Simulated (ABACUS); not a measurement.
## Band-structure run of Bi2Te3 (part 2 of 2)

Continued. System: Bi2Te3 (5 atoms in the cell). Method: Kohn-Sham DFT of a periodic cell, LDA, PseudoDojo NC SR 0.4.1 LDA standard (ABACUS 3.10.1); cutoff 1129.27 eV, 6×6×6 k-mesh, fermi-dirac of 0.05 eV. The structure derives from an entry of the Crystallography Open Database. The run did not end well.

Geometry of the input (Å; fractional positions):
```
2.1930  1.2661  10.1657
-2.1930  1.2661  10.1657
0.0000  -2.5323  10.1657
Bi 0.6000  0.6000  0.6000
Bi 0.4000  0.4000  0.4000
Te 0.7905  0.7905  0.7905
Te 0.2095  0.2095  0.2095
Te 0.0000  0.0000  0.0000
```

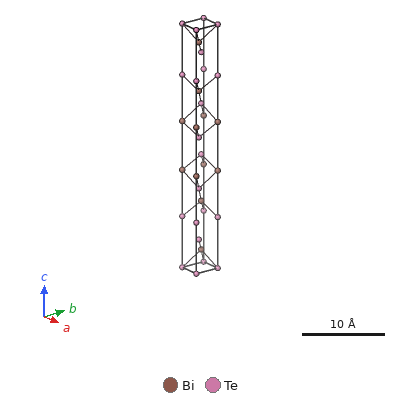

*The structure (ball-and-stick view of the cell 3 times as large as that of the calculation, set on its symmetry axes, seen slightly off an axis). An atom can appear more than once, as a periodic image.*

### Log, continued
```
 SETUP K-POINTS
                                    nspin = 1
                   Input type of k points = Monkhorst-Pack(Gamma)
                                   nkstot = 216
                       right hand lattice = 1
(for reciprocal lattice: )
                             BRAVAIS TYPE = 7
                     BRAVAIS LATTICE NAME = 07. Rhombohedral (Trigonal) cell
                                    ibrav = 7
                       right hand lattice = 1
(for k-lattice: )
                             BRAVAIS TYPE = 7
                     BRAVAIS LATTICE NAME = 07. Rhombohedral (Trigonal) cell
                                    ibrav = 7
                       right hand lattice = 1
                        ROTATION MATRICES = 12
                               nkstot_ibz = 32
K-POINTS REDUCTION ACCORDING TO SYMMETRY
     IBZ    DIRECT_X    DIRECT_Y    DIRECT_Z  WEIGHT  ibz2bz
       1  0.00000000  0.00000000  0.00000000  0.0046       0
       2  0.16666667  0.00000000  0.00000000  0.0278       1
       3  0.33333333  0.00000000  0.00000000  0.0278       2
       4  0.50000000  0.00000000  0.00000000  0.0139       3
       5  0.16666667  0.16666667  0.00000000  0.0278       7
       6  0.33333333  0.16666667  0.00000000  0.0556       8
       7  0.50000000  0.16666667  0.00000000  0.0556       9
       8 -0.16666667  0.33333333  0.00000000  0.0556      10
       9 -0.16666667  0.16666667  0.00000000  0.0278      11
      10  0.33333333  0.33333333  0.00000000  0.0278      14
      11  0.50000000  0.33333333  0.00000000  0.0556      15
      12 -0.33333333  0.33333333  0.00000000  0.0278      16
      13  0.50000000  0.50000000  0.00000000  0.0139      21
      14  0.16666667  0.16666667  0.16666667  0.0093      43
      15  0.33333333  0.16666667  0.16666667  0.0278      44
      16  0.50000000  0.16666667  0.16666667  0.0278      45
      17 -0.33333333  0.16666667  0.16666667  0.0278      46
      18 -0.16666667  0.16666667  0.16666667  0.0278      47
      19  0.33333333  0.33333333  0.16666667  0.0278      50
      20  0.50000000  0.33333333  0.16666667  0.0556      51
      21 -0.33333333  0.16666667  0.33333333  0.0556      52
      22 -0.16666667  0.33333333  0.16666667  0.0556      53
      23  0.50000000  0.50000000  0.16666667  0.0278      57
      24  0.50000000  0.33333333 -0.16666667  0.0556      58
      25 -0.16666667  0.50000000  0.16666667  0.0278      59
      26  0.33333333  0.33333333 -0.16666667  0.0278      64
      27  0.33333333  0.33333333  0.33333333  0.0093      86
      28  0.50000000  0.33333333  0.33333333  0.0278      87
      29 -0.33333333  0.33333333  0.33333333  0.0278      88
      30  0.50000000  0.50000000  0.33333333  0.0278      93
[... 2 further k points ...]

                               nkstot now = 32
[... K-POINTS DIRECT COORDINATES: 32 rows ...]

           k-point number in this process = 8
       minimum distributed K point number = 8
[... stars of the k points ...]

[... K-POINTS CARTESIAN COORDINATES: 8 rows ...]

[... K-POINTS DIRECT COORDINATES: 8 rows ...]

 SETUP PLANE WAVES FOR WAVE FUNCTIONS
     energy cutoff for wavefunc (unit:Ry) = 83
              fft grid for wave functions = [ 120, 120, 120 ]
                    number of plane waves = 16823
                         number of sticks = 1159

 PARALLEL PW FOR WAVE FUNCTIONS
     PROC   COLUMNS(POT)             PW
        1           1159          16823
 --------------- sum -------------------
        1           1159          16823

 SETUP NONLOCAL PSEUDOPOTENTIALS IN PLANE WAVE BASIS
 Bi non-local projectors:
 projector 1 L=0
 projector 2 L=0
 projector 3 L=1
 projector 4 L=1
 projector 5 L=2
 projector 6 L=2
 Te non-local projectors:
 projector 1 L=0
 projector 2 L=0
 projector 3 L=1
 projector 4 L=1
 projector 5 L=2
 projector 6 L=2
      TOTAL NUMBER OF NONLOCAL PROJECTORS = 90

 Init Non-Local PseudoPotential table :
 Init Non-Local-Pseudopotential done.

                                     npwx = 14622

 Make real space PAO into reciprocal space.
       max mesh points in Pseudopotential = 701
     dq(describe PAO in reciprocal space) = 0.01
                                    max q = 1098

 number of pseudo atomic orbitals for Bi is 3
WARNING: norm of atomic wavefunction # 2 of atomic type Bi is 0.999966, renormalized
WARNING: norm of atomic wavefunction # 3 of atomic type Bi is 0.996243, renormalized

 number of pseudo atomic orbitals for Te is 3
WARNING: norm of atomic wavefunction # 2 of atomic type Te is 0.999978, renormalized
WARNING: norm of atomic wavefunction # 3 of atomic type Te is 0.99879, renormalized

 -------------------------------------------
 SELF-CONSISTENT
 -------------------------------------------

                                 init_chg = atomic

 PW ALGORITHM --------------- ION=   1  ELEC=   1--------------------------------

 Notice: Threshold on eigenvalues was too large.
 hsover_error=0.78 > DRHO=0.110015
 Origin diag ethr = 0.01
 New diag ethr = 0.000141045

 Density error is 0.109372258416
                          Error Threshold = 0.000141045422392
----------------------------------------------------------
     Energy           Rydberg                 eV
----------------------------------------------------------
 E_KohnSham     -955.4335966469      -12999.3409750311
 E_Harris       -956.0458693731      -13007.6713728375
 E_Fermi        0.6852770467         9.3236725439
----------------------------------------------------------

 PW ALGORITHM --------------- ION=   1  ELEC=   2--------------------------------

 Density error is 0.0592078164904
                          Error Threshold = 0.000140220844123
----------------------------------------------------------
     Energy           Rydberg                 eV
----------------------------------------------------------
 E_KohnSham     -955.4545562597      -12999.6261451933
 E_Harris       -955.8599466836      -13005.1417648728
 E_Fermi        0.6852404170         9.3231741712
----------------------------------------------------------

 PW ALGORITHM --------------- ION=   1  ELEC=   3--------------------------------

 Density error is 0.00926990613141
                          Error Threshold = 7.5907457039e-05
----------------------------------------------------------
     Energy           Rydberg                 eV
----------------------------------------------------------
 E_KohnSham     -955.4640951061      -12999.7559278567
 E_Harris       -955.5919496760      -13001.4954785230
 E_Fermi        0.6836114841         9.3010114016
----------------------------------------------------------

 PW ALGORITHM --------------- ION=   1  ELEC=   4--------------------------------

 Density error is 0.00125426887395
                          Error Threshold = 1.18844950403e-05
----------------------------------------------------------
     Energy           Rydberg                 eV
----------------------------------------------------------
 E_KohnSham     -955.4653868559      -12999.7735030151
 E_Harris       -955.3994121075      -12998.8758705126
 E_Fermi        0.6842800081         9.3101071379
----------------------------------------------------------

 PW ALGORITHM --------------- ION=   1  ELEC=   5--------------------------------

 Density error is 2.15053157505e-06
                          Error Threshold = 1.60803701789e-06
----------------------------------------------------------
     Energy           Rydberg                 eV
----------------------------------------------------------
 E_KohnSham     -955.4655175252      -12999.7752808622
 E_Harris       -955.4579666346      -12999.6725457247
 E_Fermi        0.6841329223         9.3081059332
----------------------------------------------------------
```

### Standard output
```
ABACUS v3.10.1

               Atomic-orbital Based Ab-initio Computation at UStc

 dft_functional readin is: pz
 dft_functional in pseudopot file is: SLAPWNOGXNOGC
 Please make sure this is what you need
 dft_functional readin is: pz
 dft_functional in pseudopot file is: SLAPWNOGXNOGC
 Please make sure this is what you need

%%%%%%%%%%%%%%%%%%%%%%%%%%%%%%%%%%%%%%%%%%%%%%%%%%%%%%%%%%%%%%%%%%%%%%%%%%%%%%%%%%%%%%%%%%%%%%%%%%%%%%%%%
 Warning: the number of valence electrons in pseudopotential > 5 for Bi: [Xe] 4f14 5d10 6s2 6p3
 Warning: the number of valence electrons in pseudopotential > 6 for Te: [Kr] 4d10 5s2 5p4
 Pseudopotentials with additional electrons can yield (more) accurate outcomes, but may be less efficient.
 If you're confident that your chosen pseudopotential is appropriate, you can safely ignore this warning.
%%%%%%%%%%%%%%%%%%%%%%%%%%%%%%%%%%%%%%%%%%%%%%%%%%%%%%%%%%%%%%%%%%%%%%%%%%%%%%%%%%%%%%%%%%%%%%%%%%%%%%%%%

 UNIFORM GRID DIM        : 120 * 120 * 120
 UNIFORM GRID DIM(BIG)   : 120 * 120 * 120
 ---------------------------------------------------------
 Self-consistent calculations for electrons
 ---------------------------------------------------------
 SPIN    KPOINTS         PROCESSORS  THREADS
 1       32              4           4
 ---------------------------------------------------------
 Use plane wave basis
 ---------------------------------------------------------
 ELEMENT NATOM       XC
 Bi      2
 Te      3
 ---------------------------------------------------------
 Initial plane wave basis and FFT box
 ---------------------------------------------------------
 -------------------------------------------
 SELF-CONSISTENT :
 -------------------------------------------
 START CHARGE      : atomic
 ITER       ETOT/eV          EDIFF/eV         DRHO
 DA1     -1.29993410e+04   0.00000000e+00   1.0937e-01
 DA2     -1.29996261e+04  -2.85170162e-01   5.9208e-02
 DA3     -1.29997559e+04  -1.29782663e-01   9.2699e-03
 DA4     -1.29997735e+04  -1.75751584e-02   1.2543e-03
 DA5     -1.29997753e+04  -1.77784710e-03   2.1505e-06

===================================================================================
=   BAD TERMINATION OF ONE OF YOUR APPLICATION PROCESSES
=   PID 3721182 RUNNING AT cv-box-zh-0
=   EXIT CODE: 15
=   CLEANING UP REMAINING PROCESSES
=   YOU CAN IGNORE THE BELOW CLEANUP MESSAGES
===================================================================================
YOUR APPLICATION TERMINATED WITH THE EXIT STRING: Terminated (signal 15)
This typically refers to a problem with your application.
Please see the FAQ page for debugging suggestions
```

### File warning.log
```
dft_functional readin is: pz
 dft_functional in pseudopot file is: SLAPWNOGXNOGC
 Please make sure this is what you need
 dft_functional readin is: pz
 dft_functional in pseudopot file is: SLAPWNOGXNOGC
 Please make sure this is what you need
                            startmag_type = 2
                       charge from rho_at = 14.9774
                         charge should be = 15
                            startmag_type = 2
                       charge from rho_at = 15.9902
                         charge should be = 16

 SETUP ATOMIC RHO FOR SPIN 1
                 Electron number from rho = 78
           total electron number from rho = 78
                                should be = 78
                 charge before normalized = 78
                  charge after normalized = 78
 scf  warning : Threshold on eigenvalues was too large.
```

### Outcome

- outcome: stopped at the time limit
- space group (tolerance 0.01 Å): R-3m (166)
- electrons treated: 78
- free energy: −12999.7753 eV
- Fermi energy: 9.308 eV

### What went wrong

The run was cut off by its time limit, so the output is incomplete. Further notes kept with the run: time limit reached.

Hardware: 4 MPI ranks of AMD EPYC 7571. The host was shared with other jobs.
